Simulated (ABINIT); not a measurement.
# CuAu (P4/mmm) in ABINIT: reference runs

How does CuAu come out in PBEsol? The cell is run as given.

Program: ABINIT 10.8.3 (patched build). These are calculated values, not measurements. Logs are shortened: lines on timing, memory, paths and dates and some standing lists are left out, and cuts for length are marked. The log counts tension as positive stress, the text compression.

### Step 1. The structure

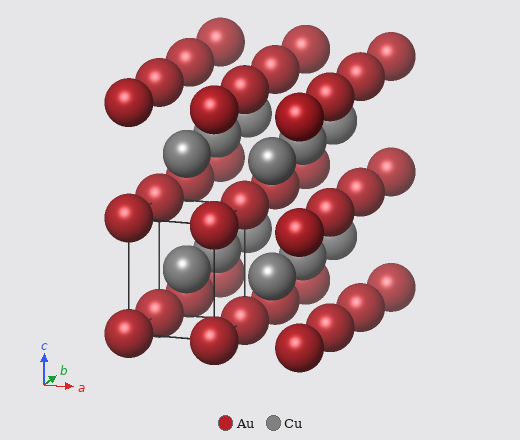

The structure, seen slightly off an axis (gold red, copper grey).

### Step 2. Single point, PBEsol

File run.abi:

```
# Pseudopotentials
pp_dirpath "./"
pseudos "Au.upf, Cu.upf"

# Structure
acell 3*1.0 Angstrom
rprim
     2.8107494552     0.0000000000     0.0000000000
     0.0000000000     2.8107494552     0.0000000000
     0.0000000000     0.0000000000     3.6850000000
ntypat 2
znucl 79 29
natom 2
typat 1 2
xred
     0.0000000000     0.0000000000     0.0000000000
     0.5000000000     0.5000000000     0.5000000000

# Plane-wave basis
ecut 46.0

# k points
kptopt 1
ngkpt 9 9 7
nshiftk 1
shiftk 0.0 0.0 0.0

# Exchange and correlation
ixc -116133

# Bands and occupations
nband 23
occopt 3
tsmear 0.00183747

# SCF cycle
nstep 100
tolvrs 1.0e-10

# Output
iomode 3
prtwf 0
prtden 0
prteig 0
prtebands 0
```

Potentials or basis: PseudoDojo NC SR PBEsol v0.4.1 standard.

On the command line:

```sh
$ abinit run.abi > log 2>&1
```

run.abo:

```text
.Version 10.8.3 of ABINIT
 Symmetries : space group P4/m m m (#123); Bravais tP (primitive tetrag.)
================================================================================
 Values of the parameters that define the memory need of the present run
     intxc =       0    ionmov =       0      iscf =       7    lmnmax =       7
     lnmax =       7     mgfft =      45  mpssoang =       4    mqgrid =    3001
     natom =       2  nloc_mem =       1    nspden =       1   nspinor =       1
    nsppol =       1      nsym =      16    n1xccc =    2501    ntypat =       2
    occopt =       3   xclevel =       2
       mpw =        2954          nfft =       58320          nkpt =          60
================================================================================
================================================================================

--------------------------------------------------------------------------------
------------- Echo of variables that govern the present computation ------------
--------------------------------------------------------------------------------
 -outvars: echo values of preprocessed input variables --------
            acell      1.8897261259E+00  1.8897261259E+00  1.8897261259E+00 Bohr
              amu      1.96966540E+02  6.35460000E+01
             ecut      4.60000000E+01 Hartree
                       outvar_i_n : Printing only first  50 k-points.
              ixc     -116133
                       outvar_i_n : Printing only first  50 k-points.
         kptrlatt        9    0    0      0    9    0      0    0    7
          kptrlen      4.78039201E+01
            natom           2
            nband          23
            ngfft          36      36      45
             nkpt          60
            nstep         100
             nsym          16
           ntypat           2
                       prtocc : prtvol=0, do not print more k-points.
           occopt           3
           prtden           0
        prtebands           0
           prteig           0
            prtwf           0
            rprim      2.8107494552E+00  0.0000000000E+00  0.0000000000E+00
                       0.0000000000E+00  2.8107494552E+00  0.0000000000E+00
                       0.0000000000E+00  0.0000000000E+00  3.6850000000E+00
          spgroup         123
           tolvrs      1.00000000E-10
           tsmear      1.83747000E-03 Hartree
            typat      1  2
                       outvars : Printing only first  50 k-points.
           xangst      0.0000000000E+00  0.0000000000E+00  0.0000000000E+00
                       1.4053747276E+00  1.4053747276E+00  1.8425000000E+00
            xcart      0.0000000000E+00  0.0000000000E+00  0.0000000000E+00
                       2.6557733394E+00  2.6557733394E+00  3.4818203870E+00
             xred      0.0000000000E+00  0.0000000000E+00  0.0000000000E+00
                       5.0000000000E-01  5.0000000000E-01  5.0000000000E-01
            znucl       79.00000   29.00000

================================================================================

[... 98 lines left out ...]

 ----iterations are completed or convergence reached----

 Mean square residual over all n,k,spin=   71.229E-08; max=  47.753E-05
 reduced coordinates (array xred) for    2 atoms
       0.000000000000      0.000000000000      0.000000000000
       0.500000000000      0.500000000000      0.500000000000
 rms dE/dt=  0.0000E+00; max dE/dt=  0.0000E+00; dE/dt below (all hartree)
    1       0.000000000000      0.000000000000      0.000000000000
    2       0.000000000000      0.000000000000      0.000000000000

 cartesian coordinates (angstrom) at end:
    1      0.00000000000000     0.00000000000000     0.00000000000000
    2      1.40537472760000     1.40537472760000     1.84250000000000

 cartesian forces (hartree/bohr) at end:
    1     -0.00000000000000    -0.00000000000000    -0.00000000000000
    2     -0.00000000000000    -0.00000000000000    -0.00000000000000
 frms,max,avg= 0.0000000E+00 0.0000000E+00   0.000E+00  0.000E+00  0.000E+00 h/b

 cartesian forces (eV/Angstrom) at end:
    1     -0.00000000000000    -0.00000000000000    -0.00000000000000
    2     -0.00000000000000    -0.00000000000000    -0.00000000000000
 frms,max,avg= 0.0000000E+00 0.0000000E+00   0.000E+00  0.000E+00  0.000E+00 e/A
 length scales=  1.889726125908  1.889726125908  1.889726125908 bohr
              =  1.000000000000  1.000000000000  1.000000000000 angstroms
 Fermi (or HOMO) energy (hartree) =   0.42544   Average Vxc (hartree)=  -0.50251
 Eigenvalues (hartree) for nkpt=  60  k points:
 kpt#   1, nband= 23, wtk=  0.00176, kpt=  0.0000  0.0000  0.0000 (reduced coord)
  -3.68754   -3.46996   -2.12814   -2.12765   -2.12765   -1.67959   -1.67736   -1.67736
   0.06454    0.18418    0.18970    0.27835    0.27835    0.31803    0.32456    0.35040
   0.36699    0.37482    0.37482    0.50067    0.71999    0.79201    0.79201
      occupation numbers for kpt#   1
   2.00000    2.00000    2.00000    2.00000    2.00000    2.00000    2.00000    2.00000
   2.00000    2.00000    2.00000    2.00000    2.00000    2.00000    2.00000    2.00000
   2.00000    2.00000    2.00000    0.00000    0.00000    0.00000    0.00000
 prteigrs : prtvol=0 or 1, do not print more k-points.

--- !EnergyTerms
iteration_state     : {dtset: 1, }
comment             : Components of total free energy in Hartree
kinetic             :  1.29536260662055E+02
hartree             :  8.49811066763502E+01
xc                  : -4.82426814470091E+01
Ewald energy        : -2.25965139356425E+02
psp_core            :  1.04165679478652E+01
local_psp           : -2.56491942149782E+02
non_local_psp       : -3.11187550587964E+01
internal            : -3.36884582725742E+02
'-kT*entropy'       : -1.38034177073270E-04
total_energy        : -3.36884720759919E+02
total_energy_eV     : -9.16710025696761E+03
band_energy         : -3.07379060934493E+01
...

 Cartesian components of stress tensor (hartree/bohr^3)
  sigma(1 1)=  1.41482777E-04  sigma(3 2)=  0.00000000E+00
  sigma(2 2)=  1.41482777E-04  sigma(3 1)=  0.00000000E+00
  sigma(3 3)=  1.52149318E-04  sigma(2 1)=  0.00000000E+00

-Cartesian components of stress tensor (GPa)         [Pressure= -4.2672E+00 GPa]
- sigma(1 1)=  4.16256703E+00  sigma(3 2)=  0.00000000E+00
- sigma(2 2)=  4.16256703E+00  sigma(3 1)=  0.00000000E+00
- sigma(3 3)=  4.47638747E+00  sigma(2 1)=  0.00000000E+00

== END DATASET(S) ==============================================================
================================================================================

 -outvars: echo values of variables after computation  --------
            acell      1.8897261259E+00  1.8897261259E+00  1.8897261259E+00 Bohr
           etotal     -3.3688472076E+02
            fcart     -0.0000000000E+00 -0.0000000000E+00 -0.0000000000E+00
                      -0.0000000000E+00 -0.0000000000E+00 -0.0000000000E+00
            rprim      2.8107494552E+00  0.0000000000E+00  0.0000000000E+00
                       0.0000000000E+00  2.8107494552E+00  0.0000000000E+00
                       0.0000000000E+00  0.0000000000E+00  3.6850000000E+00
           strten      1.4148277748E-04  1.4148277748E-04  1.5214931753E-04
                       0.0000000000E+00  0.0000000000E+00  0.0000000000E+00
           xangst      0.0000000000E+00  0.0000000000E+00  0.0000000000E+00
                       1.4053747276E+00  1.4053747276E+00  1.8425000000E+00
             xred      0.0000000000E+00  0.0000000000E+00  0.0000000000E+00
                       5.0000000000E-01  5.0000000000E-01  5.0000000000E-01
 Calculation completed.
```

It took 2.2 min on 1 thread of Arm Neoverse V2, shared host; peak memory 0.13 GiB.

Results:

```
Free energy                                           : -9167.1003 eV
Pressure                                              : -4.3 GPa
Band gap on the k mesh                                : none (metal or under the smearing width)
Valence electrons inside the program's atomic spheres : Au 15.55; Cu 17.32
```
